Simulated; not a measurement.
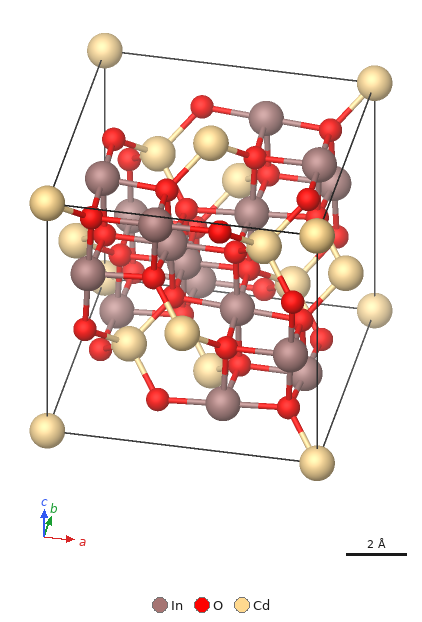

Fig. 1: The input geometry (ball-and-stick view of the cell 4 times as large as that of the calculation, set on its symmetry axes, seen at an oblique angle). Near neighbours in the crystal (not all of them lie inside the picture): In has 6 O at 2.22 Å; O has 1 Cd at 2.15 Å and 3 In at 2.22 Å; Cd has 4 O at 2.15 Å.

# Band-structure calculation, with input and output: CdIn2O4

- system: CdIn2O4 (Fd-3m, 14 atoms in the cell)
- method: DFT with PBE, PAW plane waves, no spin polarisation

The structure derives from an entry of the Crystallography Open Database. Figures and captions count atoms from 1; the log counts them from 0 in places.

## The input
```yaml
crystal:
  lattice:
    - [0.0, 4.606651, 4.606651]
    - [4.606651, 0.0, 4.606651]
    - [4.606651, 4.606651, 0.0]
  atoms:
    - { symbol: In, position: [0.625, 0.625, 0.625] }
    - { symbol: In, position: [0.125, 0.625, 0.625] }
    - { symbol: In, position: [0.625, 0.625, 0.125] }
    - { symbol: In, position: [0.625, 0.125, 0.625] }
    - { symbol: O, position: [0.865, 0.865, 0.865] }
    - { symbol: O, position: [0.845, 0.385, 0.385] }
    - { symbol: O, position: [0.865, 0.865, 0.405] }
    - { symbol: O, position: [0.385, 0.845, 0.385] }
    - { symbol: O, position: [0.405, 0.865, 0.865] }
    - { symbol: O, position: [0.385, 0.385, 0.385] }
    - { symbol: O, position: [0.865, 0.405, 0.865] }
    - { symbol: O, position: [0.385, 0.385, 0.845] }
    - { symbol: Cd, position: [0.0, 0.0, 0.0] }
    - { symbol: Cd, position: [0.25, 0.25, 0.25] }
  symmetry: { tolerance: 0.0003 }
kpoints:
  mp_grid: { grid: [5, 5, 5], shift: [0, 0, 0] }
  band_path:
    path:
      - [0.0, 0.0, 0.0]
      - [0.5, 0.0, 0.5]
      - [0.625, 0.25, 0.625]
      - [0.375, 0.375, 0.75]
      - [0.0, 0.0, 0.0]
      - [0.5, 0.5, 0.5]
      - [0.5, 0.25, 0.75]
      - [0.5, 0.0, 0.5]
    npoints: 10
magnetization:
  spin_polarized: false
scf:
  occupations: { method: fermi_dirac }
  lower_state_search: "off"
  max_iter: 200
hamiltonian:
  pseudopotentials: { kind: paw }
  xc: pbe
basis:
  ecutwfc: 420
  fft_grid_basis: typed
output:
  forces: true
  stress: true
  eigenvalues: true
  bader: true
  populations: true
  elf: true
  write_potential: true
  volumetric_format: npy
  dos:
    e_range: [-12, 8]
    de: 0.05
    projected: { site_lists: { Cd: [Cd], In: [In], O: [O] } }
checkpoint:
  read: saved_state
```

Launch command:
```bash
dft run input.yaml --threads 1 --pin off --max-ram 2560MiB --backend cpu --events-out ev --progress --plain --runs-dir out
```

## Log
```
Warning: checkpoint.read: basis.xc_grid differs: saved 1, current 2 (points along each axis for each point of the dense box; where the key is left out runs that use forces, runs that use the stress, dielectric runs by a finite field, finite-displacement phonons, runs of phonons.displacement_patterns under a GGA or a meta-GGA, phonons by method: dfpt, dielectric runs by the response, runs on support functions, runs on PAW files under a meta-GGA or a hybrid on one, runs at kind: all_electron or under a hybrid on a GGA, runs under a text's formulas of a gradient, and runs on PAW files that evaluate rPW86 or Becke's exchange or LYP's correlation can take a finer level, which can go by the root key accuracy; a number is taken as typed: the saved number, typed, holds this deck to the state's level, where the deck is accepted there); the SCF iterates at this deck's level from the saved density; a trajectory continued from that state goes on on another energy surface; basis.xc_grid: 1, typed and accepted, keeps it on the saved one
Engine: dft, x86_64-unknown-linux-gnu
Pseudopotentials: kind: paw
Pseudopotential: In, paw, valence charge 13, recommended cutoff 420 eV (normal), In.paw
Pseudopotential: O, paw, valence charge 6, recommended cutoff 420 eV (normal), O.paw
Pseudopotential: Cd, paw, valence charge 20, recommended cutoff 420 eV (normal), Cd.paw
Functional definition: PBE
  parameter kappa = 0.804
  parameter beta = 0.06672455060314922
  exchange = pbe_x(kappa = kappa, mu = beta*pi^2/3)
  correlation = pbe_c(beta = beta)
Crystal: 14 atoms, lattice volume = 195.518 Å³
Basis set: ecut = 420 eV, 3839 PW (Γ), exchange–correlation on 90×90×90 points (8 copies of the dense FFT grid, shifted against one another)
Bands: 84, of which v1, the nominal top of the filled ones, is band 70 counted from 1 (69 counted from 0)
Symmetry: 48 space group operations
Space group: Fd-3m (ITA 227), of the structure as read, at distance tolerance 1.7e-3 Å
k-points: 10 of 125
Non-local potential: In, projectors of the file, l = 0: 2, l = 1: 2, l = 2: 2, l = 3: 2
Non-local potential: O, projectors of the file, l = 0: 2, l = 1: 2, l = 2: 1
Non-local potential: Cd, projectors of the file, l = 0: 3, l = 1: 2, l = 2: 2, l = 3: 1
PAW form: soft (Blöchl's): semilocal exchange-correlation on the pseudo side does not see the compensation charge
PAW one-centre angular grid: In, 590 points (default); XC on 64 Gauss nodes
PAW one-centre angular grid: O, 110 points (default); XC on 64 Gauss nodes
PAW one-centre angular grid: Cd, 590 points (default); XC on 64 Gauss nodes
Initial density: read from a saved state, or passed on in memory by an earlier SCF of this step, an earlier step, the calling program or the single point that the run made first
Initial wavefunctions: pseudopotential atomic-orbital guess
Functional: x = pbe(κ = 0.804, μ = 0.2195149727645171), c = pbe(β = 0.06672455060314922)
iter 1 solved again at ethr=1.66e-7 eV; its pass at ethr=3.10e-3 eV (dr2=2.32e-4 eV) is discarded
SCF iter   1: F=—  HF=-43439.870296 eV  |F-HF|=—  |Δ(HF+E_count)|=         —  Δρ=5.10e-4  dr2=2.44e-4  ethr=1.66e-7  ⟨swp⟩=3.5  Hψ=5181  notcnv=0
preconditioner: auto → Resta (q_TF=auto, 2.581 Å⁻¹)  ε∞=4.9  [insulator: Δε(μ)=1.011 eV  Ē_g=15.031 eV  σ=0.100 eV  W_gap=0.93  n_scr=58 (ndim 8)  ℏωp=29.6 eV  f_vac=0.062  D(μ)=0.02/eV (n_scr^D=0)  ε∞_Penn≈4.9]
SCF iter   2: F=—  HF=-43439.871146 eV  |F-HF|=—  |Δ(HF+E_count)|=   8.50e-4  Δρ=2.54e-4  dr2=6.27e-5  ethr=1.66e-7  ⟨swp⟩=2.0  Hψ=1173  notcnv=0
SCF iter   3: F=—  HF=-43439.871742 eV  |F-HF|=—  |Δ(HF+E_count)|=   5.96e-4  Δρ=1.01e-4  dr2=1.65e-5  ethr=4.48e-8  ⟨swp⟩=2.0  Hψ=1172  notcnv=0
SCF iter   4: F=—  HF=-43439.871778 eV  |F-HF|=—  |Δ(HF+E_count)|=   3.57e-5  Δρ=3.14e-5  dr2=2.01e-6  ethr=1.18e-8  ⟨swp⟩=2.0  Hψ=1173  notcnv=0
SCF iter   5: F=—  HF=-43439.871780 eV  |F-HF|=—  |Δ(HF+E_count)|=   2.28e-6  Δρ=1.36e-5  dr2=2.22e-7  ethr=1.44e-9  ⟨swp⟩=2.0  Hψ=1181  notcnv=0
SCF iter   6: F=-43439.871781 eV  HF=-43439.871781 eV  |F-HF|=1.23e-8  |Δ(HF+E_count)|=   1.02e-6  Δρ=2.05e-6  dr2=6.40e-9  ethr=7.14e-11  ⟨swp⟩=10.2  Hψ=5608  notcnv=0
SCF 1 converged in 6 iterations: F = -43439.871781 eV  dr2 = 6.40e-9
  greatest PAW one-centre occupation: 1.000 electrons in one spin orbital (limit 2), on the Cd atom at site 13 (counted from 0), in its partial waves of l = 0
NSCF: frozen V_eff on 71 k-points
SCF converged after 6 iterations
Free energy (F): -43439.871781 eV
Harris-Foulkes:  -43439.871781 eV  (|F-HF|=1.23e-8)
Internal energy: -43439.870331 eV  (E = F + TS)
E sigma→0 (E₀):  -43439.871056 eV
Entropy (-TS):   -0.001450 eV (-0.104 meV/atom)
Fermi energy:    9.239473 eV
--- Per-component energies (eV) ---
  E_band       = -889.438508
  E_kinetic    = 3389.241738
  E_local      = -13365.920302  (includes V_loc(G=0)·N_el)
  E_nonlocal   = 1940.677358
  E_hartree    = 5675.169569
  E_xc         = -1797.598050
  E_vxc        = -1585.727932  (∫ρ·V_xc dr)
  E_paw        = -26076.498677  (= ΣΔE_a)
  E_vpaw       = -2618.063154  (= ΣTr[D̂ρ^β])
  E_aug_tail   = 0.019408  (compensation charges beyond the density's cutoff)
  E_ewald      = -13204.961374
  E_smearing   = -0.001450  (= −TS)
  E_closure    = -0.000000  (closes the sum)
  Σ components = -43439.871781   (vs F -43439.871781, Δ=0.00e0)
--- Forces (eV/Å), atoms counted from 1 ---
  atom   1  In     0.00000000    -0.00000000    -0.00000000
  atom   2  In     0.00000000    -0.00000000     0.00000000
  atom   3  In     0.00000000     0.00000000     0.00000000
  atom   4  In     0.00000000    -0.00000000     0.00000000
  atom   5  O     -0.49038774    -0.49038774    -0.49038774
  atom   6  O      0.49038774    -0.49038774    -0.49038774
  atom   7  O      0.49038774     0.49038774    -0.49038774
  atom   8  O     -0.49038774     0.49038774    -0.49038774
  atom   9  O     -0.49038774     0.49038774     0.49038774
  atom  10  O      0.49038774     0.49038774     0.49038774
  atom  11  O      0.49038774    -0.49038774     0.49038774
  atom  12  O     -0.49038774    -0.49038774     0.49038774
  atom  13  Cd     0.00000000    -0.00000000    -0.00000000
  atom  14  Cd    -0.00000000    -0.00000000     0.00000000
  max |Σ_I F_I| component: 4.36e-16 eV/Å
--- Stress (GPa, compression-positive) ---
        3.646734      -0.000000      -0.000000
       -0.000000       3.646734      -0.000000
       -0.000000      -0.000000       3.646734
  P = ⅓ Tr σ = 3.6467 GPa (36.467 kbar)
--- Band table (eV; the first three rows and the last of 10) ---
  k-point 0: bands = ["-91.0652", "-91.0652", "-52.1646", "-52.1646", "-52.1646", "-52.1644", "-52.1644", "-52.1644", "-8.7917", "-8.2432", "-8.2432", "-8.2432", "-7.9348", "-7.7724", "-7.7724", "-7.7724", "-3.9583", "-3.8894", "-3.8894", "-3.6845", "-3.6845", "-3.6845", "-3.6379", "-3.6379", "-3.6379", "-3.5280", "-3.5280", "-3.4459", "-3.4459", "-3.4459", "-3.3001", "-3.3001", "-3.3001", "-2.7219", "-2.7219", "-2.7219", "2.5247", "2.5247", "2.6397", "2.6397", "2.6397", "2.6888", "2.6888", "2.6888", "2.8562", "2.8562", "3.5753", "3.8268", "3.8268", "3.8268", "3.8573", "5.3184", "5.3184", "6.5592", "6.5592", "6.5592", "6.8339", "6.8339", "6.8339", "8.1327", "8.1327", "8.1327", "8.3069", "8.3069", "8.3069", "8.3158", "8.3158", "8.3158", "8.4236", "8.4236", "9.4988", "13.6361", "13.9393", "13.9393", "13.9393", "14.6523", "14.6523", "14.6523", "15.7996", "17.2717", "17.2717", "17.2717", "18.4284", "18.8992"]
  k-point 1: bands = ["-91.0652", "-91.0652", "-52.1646", "-52.1646", "-52.1646", "-52.1644", "-52.1644", "-52.1644", "-8.7280", "-8.2457", "-8.2108", "-8.2108", "-7.9852", "-7.8153", "-7.8153", "-7.8006", "-3.9226", "-3.8550", "-3.8550", "-3.6774", "-3.6659", "-3.6659", "-3.6387", "-3.5991", "-3.5991", "-3.5110", "-3.5110", "-3.4816", "-3.4478", "-3.4478", "-3.3312", "-3.3312", "-3.3001", "-2.8069", "-2.8069", "-2.7225", "2.4230", "2.5253", "2.5253", "2.5667", "2.6005", "2.6005", "2.7152", "2.7152", "2.8398", "2.8398", "3.7295", "3.9869", "3.9869", "4.0605", "4.3132", "5.3874", "5.3874", "6.3573", "6.5303", "6.5303", "6.8114", "6.8114", "6.8938", "7.3317", "7.9646", "8.0194", "8.0194", "8.0895", "8.0895", "8.2316", "8.2866", "8.2866", "8.4301", "8.4301", "10.3540", "13.7416", "14.1477", "14.1762", "14.1762", "14.4970", "15.0368", "15.0368", "16.0496", "17.2398", "17.2398", "17.4969", "18.4705", "18.8734"]
  k-point 2: bands = ["-91.0652", "-91.0652", "-52.1647", "-52.1647", "-52.1646", "-52.1644", "-52.1644", "-52.1644", "-8.5861", "-8.2390", "-8.1412", "-8.1359", "-8.1359", "-7.9068", "-7.9068", "-7.8212", "-3.8496", "-3.8085", "-3.8085", "-3.6577", "-3.6399", "-3.6010", "-3.6010", "-3.5643", "-3.5629", "-3.5629", "-3.4761", "-3.4761", "-3.4502", "-3.4502", "-3.3362", "-3.3362", "-3.3001", "-2.9968", "-2.9968", "-2.7230", "2.2412", "2.3973", "2.5280", "2.5280", "2.5537", "2.5537", "2.7502", "2.7502", "2.8055", "2.8055", "3.9100", "4.3273", "4.3273", "4.5667", "5.1145", "5.3607", "5.3607", "6.1188", "6.2572", "6.5089", "6.5089", "6.9163", "6.9163", "7.0067", "7.2593", "7.6192", "7.6192", "7.8558", "7.8558", "8.0930", "8.2093", "8.2093", "8.4796", "8.4796", "11.6542", "12.9302", "14.5818", "14.6081", "14.6081", "14.7973", "15.7058", "15.7058", "16.6068", "17.3941", "17.3941", "18.1257", "18.2503", "18.2804"]
  k-point 9: bands = ["-91.0652", "-91.0652", "-52.1647", "-52.1647", "-52.1646", "-52.1645", "-52.1644", "-52.1644", "-8.4590", "-8.2788", "-8.1439", "-8.1189", "-8.0590", "-7.9768", "-7.9521", "-7.9195", "-3.7792", "-3.7398", "-3.7279", "-3.6967", "-3.6609", "-3.6413", "-3.5787", "-3.5697", "-3.5207", "-3.5168", "-3.4995", "-3.4734", "-3.4665", "-3.4237", "-3.4181", "-3.3475", "-3.1737", "-3.1489", "-2.9554", "-2.8784", "2.1897", "2.2421", "2.4870", "2.5706", "2.5793", "2.6633", "2.6939", "2.7173", "2.7620", "2.7696", "4.2032", "4.3877", "4.7579", "4.9335", "5.3142", "5.6969", "5.7779", "5.8119", "5.9246", "6.2413", "6.2420", "6.4029", "7.0263", "7.1270", "7.3186", "7.4067", "7.5396", "7.6490", "7.7771", "7.9305", "7.9327", "8.0164", "8.3126", "8.3992", "12.5893", "13.6426", "13.7518", "13.9113", "15.0910", "15.2368", "16.4013", "16.4342", "17.0617", "17.2241", "17.6383", "17.9818", "18.4629", "18.5886"]
--- Löwdin populations: 14 sites ---
  site symbol       q [e]
     0     In     11.9167
     1     In     11.9167
     2     In     11.9167
     3     In     11.9167
     4      O      6.8436
     5      O      6.8436
     6      O      6.8436
     7      O      6.8436
     8      O      6.8436
     9      O      6.8436
    10      O      6.8436
    11      O      6.8436
    12     Cd     18.4935
    13     Cd     18.4935
  spilling = 0.004268 (of n_electrons = 140.000000)
--- Bader charges: 14 sites ---
  site symbol  charge [e]  shift [e]
     0     In      1.8024     0.0001
     1     In      1.8024     0.0001
     2     In      1.8024     0.0001
     3     In      1.8024     0.0001
     4      O     -1.2081     0.0002
     5      O     -1.2081     0.0002
     6      O     -1.2081     0.0002
     7      O     -1.2081     0.0002
     8      O     -1.2081     0.0002
     9      O     -1.2081     0.0002
    10      O     -1.2081     0.0002
    11      O     -1.2081     0.0002
    12     Cd      1.2277     0.0008
    13     Cd      1.2277     0.0008
  estimated error of the sums over rays = 3.4e-4 e
```

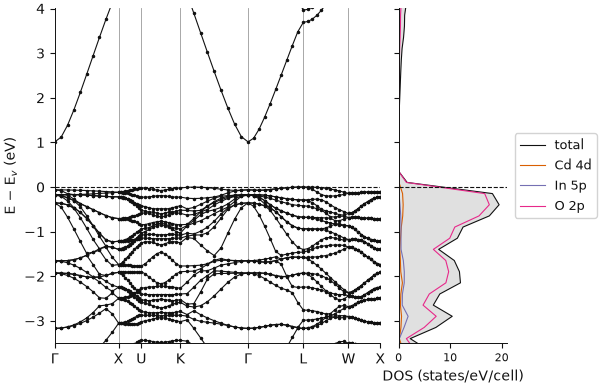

Fig. 2: Band structure along Γ–X–U–K–Γ–L–W–X and density of states (projected on Löwdin-orthogonalised atomic shells), with energies from the valence-band top. There is a gap of 1.01 eV on this path, indirect, from L to Γ.

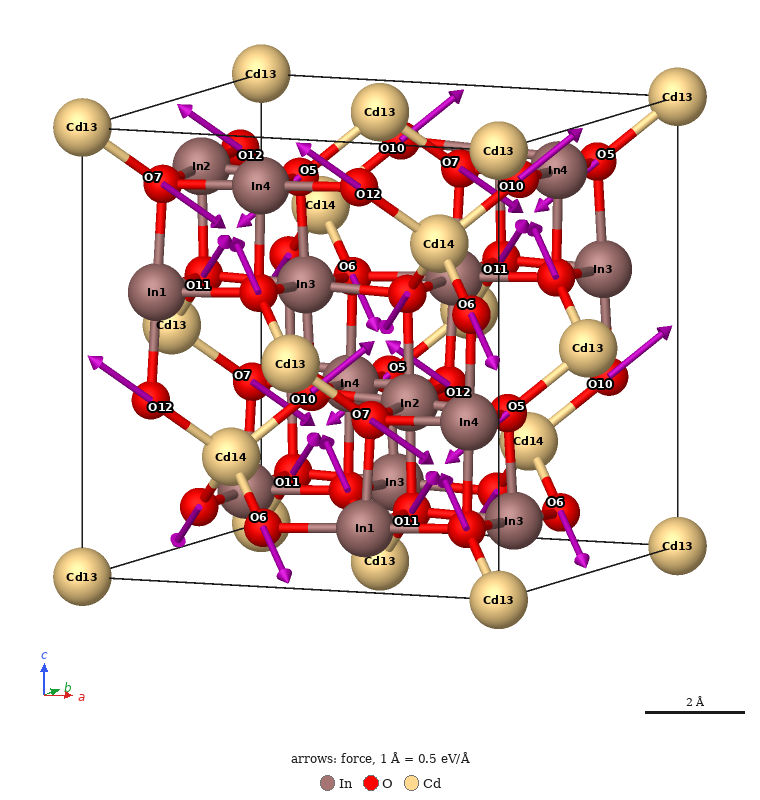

Fig. 3: Forces on the atoms as pink arrows (ball-and-stick view of the cell 4 times as large as that of the calculation, set on its symmetry axes, seen slightly off an axis; atoms are numbered from 1 in the order of the input). The largest act on all 8 O atoms (0.85 eV/Å). The geometry is not a stationary point of this energy.

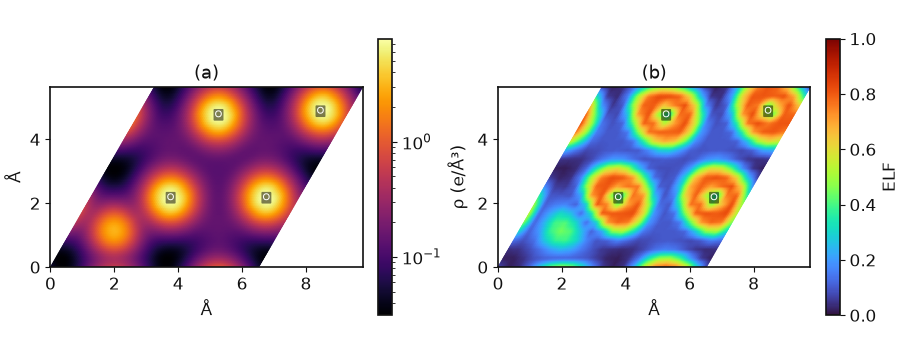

Fig. 4: (a) valence pseudo-density; (b) electron localisation function on the plane of lattice vectors 2 and 3 of the input at fractional height 0.385 along vector 1, interpolated from points about 0.3 Å apart. The plane passes within 0.2 Å of O sites. The density in this plane falls to 0.032 e/Å³ at its lowest. The fields are smooth PAW fields, not the true ones close to the nuclei.

## Summary

```tsv
quantity	value
outcome	converged
space group (tolerance 0.01 Å)	Fd-3m (227)
electrons treated	140
free energy	−43439.8718 eV
Fermi energy	9.239 eV
pressure	3.65 GPa
electronic character	gap of 1.01 eV
largest force (length of the vector)	0.849 eV/Å
hardware	1 thread of an x86-64 CPU, shared host
wall time	99 s
peak memory	0.97 GiB
```
